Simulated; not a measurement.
# SrI2: what the electrons do

Space group Pnma.

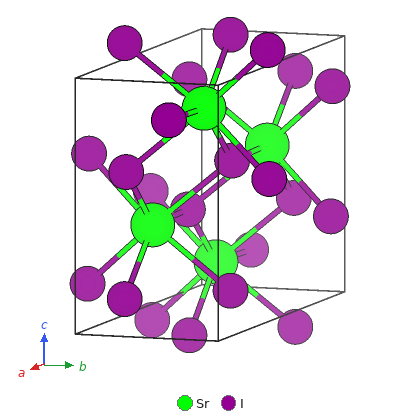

The conventional cell.

Input

```
crystal:
  lattice:
    - [12.328, 0.0, 0.0]
    - [0.0, 4.92, 0.0]
    - [0.0, 0.0, 8.384]
  atoms:
    - { symbol: Sr, position: [0.17, 0.25, 0.13] }
    - { symbol: Sr, position: [0.33, 0.75, 0.63] }
    - { symbol: Sr, position: [0.67, 0.25, 0.37] }
    - { symbol: Sr, position: [0.83, 0.75, 0.87] }
    - { symbol: I, position: [0.392, 0.25, 0.377] }
    - { symbol: I, position: [0.108, 0.75, 0.877] }
    - { symbol: I, position: [0.892, 0.25, 0.123] }
    - { symbol: I, position: [0.608, 0.75, 0.623] }
    - { symbol: I, position: [0.38, 0.25, 0.883] }
    - { symbol: I, position: [0.12, 0.75, 0.383] }
    - { symbol: I, position: [0.88, 0.25, 0.617] }
    - { symbol: I, position: [0.62, 0.75, 0.117] }
basis:
  ecutwfc: 500
  fft_grid_basis: typed
kpoints:
  mp_grid: { grid: [2, 6, 4] }
hamiltonian:
  xc: r2scan
  pseudopotentials: { kind: paw }
scf:
  occupations: { method: gaussian, width: 0.05 }
output:
  forces: true
  stress: true
  eigenvalues: true
  bader: true
  write_density: true
  volumetric_format: npy
  elf: true
```

Command:

```sh
dft run input.yaml --threads 4 --pin off --max-ram 8192MiB --backend cpu --events-out ev --progress --plain --runs-dir out
```

The picture shows the conventional cell (a = 12.33 Å, b = 4.92 Å, c = 8.38 Å, α = 90.00°, β = 90.00°, γ = 90.00°).

Computed with DFT r2SCAN, scalar-relativistic, plane waves, PAW.

Core electrons are frozen (PAW), so the maps are meaningful between the atoms, not at the nuclei.

Part 1: Bonding charge

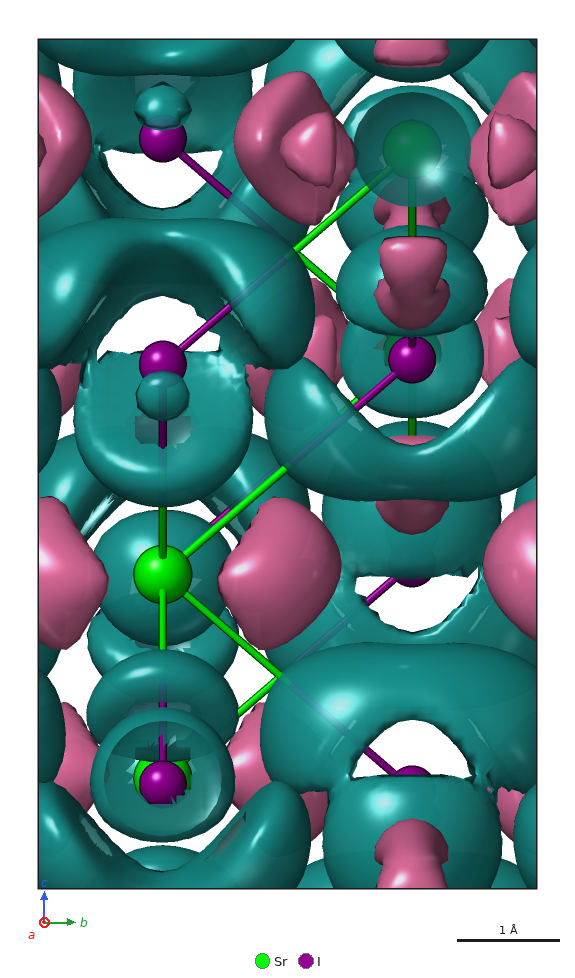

Density of the crystal less the sum of free-atom densities: teal surfaces at +0.02 and pink ones at −0.02 e/Å³, in the conventional cell seen along the a axis (the regions close to the nuclei are left out). Cores are masked to 1.0 Å (Sr) and 0.9 Å (I).

> What does the deformation density say about the bonding?

I–Sr (3.31 Å): Δρ is +0.03 e/Å³ at the midpoint. Over the whole cell, outside the masked cores, the largest gain, 0.05 e/Å³, lies 1.2 Å from an iodine nucleus, and the largest loss, 0.03 e/Å³, lies 1.5 Å from a strontium nucleus. The rearranged charge, half the integral of |Δρ|, is about 0.20 e an atom. Bader charges: Sr +1.56 and I −0.78 e.

Part 2: States by energy

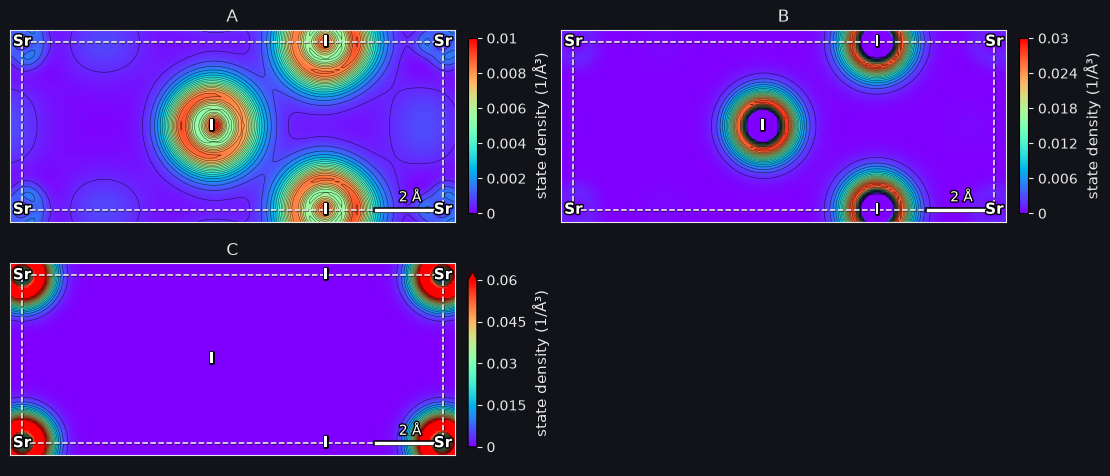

SrI2: densities of the states in three energy windows, on the (001) plane of the conventional cell.

> The windows, about the valence-band maximum, are −16.90 to −16.76 eV, −11.9 to −11.1 eV and −2.9 to 0.0 eV. Which panel shows which?

Panel A: −2.9 to 0.0 eV, the whole upper valence band, mainly I 5p (over 95 %).
Panel B: −11.9 to −11.1 eV, a separate group of bands, mainly I 5s (95 %).
Panel C: −16.90 to −16.76 eV, a separate group of bands (semicore or deep states), mainly Sr 4p (over 95 %).
The characters are Löwdin shares on a minimal set of atomic orbitals.

Part 3: Moving an atom

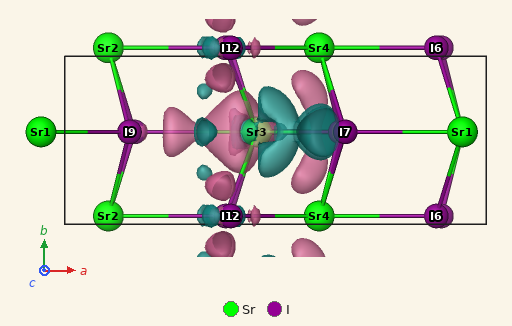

Sr3 was moved by 0.15 Å along [1 0 0] in the axes of the cell drawn (arrow, not to scale). Change of the density less the rigid motion of the neutral atom's own density: teal surfaces at +0.002 and pink ones at −0.002 e/Å³, in the cell of the calculation (origin moved) seen along the c axis.

> Describe the electronic response.

About 0.14 e is rearranged in the cell. Outside the cores the largest gain lies at the edge of the masked core of Sr, and the largest loss lies there too, on other sides.

> What restoring force does the calculation give for this move?

The force on it changes by 0.51 eV/Å along the move, against it: a stiffness of about 3.4 eV/Å² for this sublattice shift.

Part 4: Taking out a sublattice

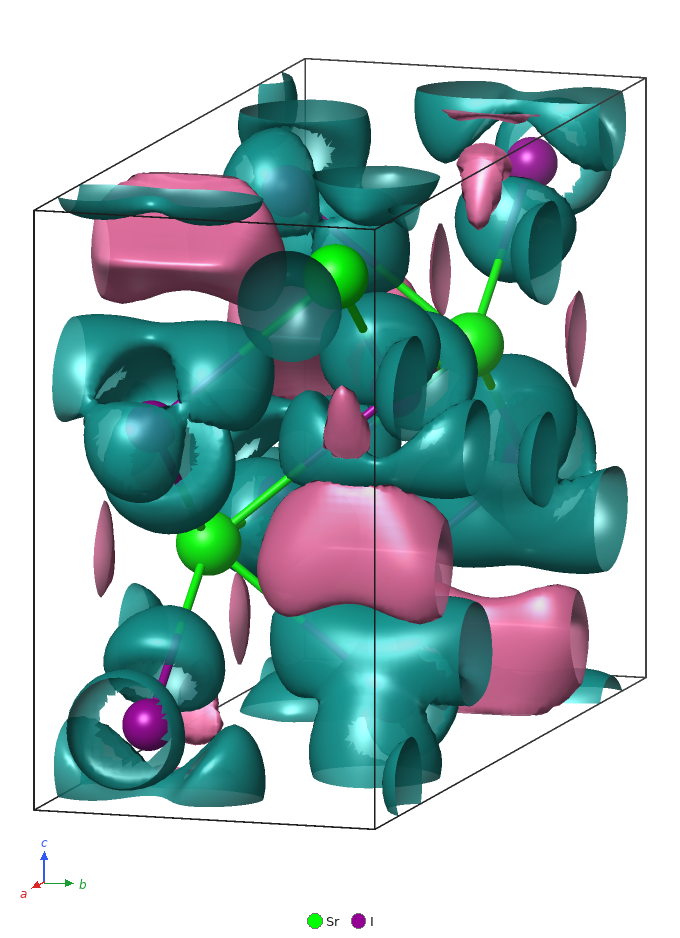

*Density of the crystal less the densities of its Sr sublattice and of the rest (I), each computed alone with the atoms in place (the rest with spin, the Sr sublattice without): teal surfaces at +0.015 and pink ones at −0.015 e/Å³, in the conventional cell seen slightly off an axis (the regions close to the nuclei are left out). Cores are masked to 1.0 Å (Sr) and 0.9 Å (I).*

> What does the difference density show?

Over the whole cell, outside the masked cores, the largest gain, 0.06 e/Å³, lies 1.2 Å from an iodine nucleus, and the largest loss, 0.02 e/Å³, lies 1.8 Å from a strontium nucleus.
About 0.6 e is rearranged for each Sr atom.
By Bader's partition Sr carries +1.56 e, so it gives electrons to the rest.

> What is E(crystal) − E(Sr sublattice) − E(rest) for each Sr atom?

E(crystal) − E(Sr sublattice) − E(rest) is −8.3 eV for each Sr atom (negative: bound). The references are the frozen sublattices, not the elements, so this isn't a formation energy. A moment in a sublattice run without spin would make it less negative.

Part 5: Putting it together

Charge passes from Sr (Pauling electronegativity 0.95) to I (2.66), the direction that the scale predicts; the Bader charges fall short of whole formal charges, as they usually do.

Run times: 2.3 min (base cell), 2.3 min (state densities), 2.6 min (moved atom), 4.1 min (the rest) and 36 s (sublattice Sr), on 4 threads of Arm Neoverse N1 (shared host).
